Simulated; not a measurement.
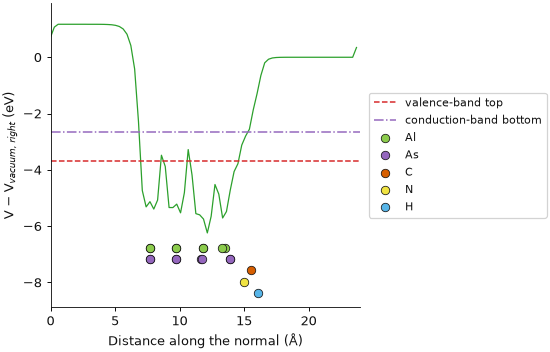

Plane-averaged electrostatic potential energy of an electron across the slab; circles at the bottom mark the heights of the atoms.

Structure: a (110) slab cut from AlAs (F-43m), of composition Al₈As₈HCN (not the bulk's), ended by AlAs planes, 19 atoms in the cell, the whole at its places in the relaxed adsorbed structure.

DFT PBE+D3(BJ), scalar-relativistic, plane waves, PAW, no spin polarisation, 2×3×1 k mesh, 420 eV cutoff, Gaussian smearing of 0.05 eV.

What are the ionisation potential and the electron affinity of the slab?

Answer. From the vacuum level at the right face the ionisation potential is 3.68 eV and the electron affinity 2.67 eV; at the left face they are 4.85 and 3.84 eV. The slab's gap, their difference before rounding, is 1.00 eV.

Do the two faces differ, and what does that say about the slab's dipole?

Answer. The vacuum level is 1.17 eV higher at the left than at the right, so the slab carries a dipole along its normal; the ramp in the vacuum, at or near the edge of the plot, is the dipole correction that keeps each side flat.

The atoms aren't at rest in this cell (largest force 1.7 eV/Å), so the relaxed material can differ.

Run time: the PBE+D3(BJ) single point behind this (19 atoms in its input) took 11 s of wall time on 4 threads of Intel Xeon Platinum 8488C (Sapphire Rapids), with a peak memory of 2 GiB. The command was `dft run input.yaml --threads 4 --pin off --max-ram 10240MiB --backend cpu --events-out ev --progress --plain --runs-dir out`. The host was shared with other jobs. The program was a development build.
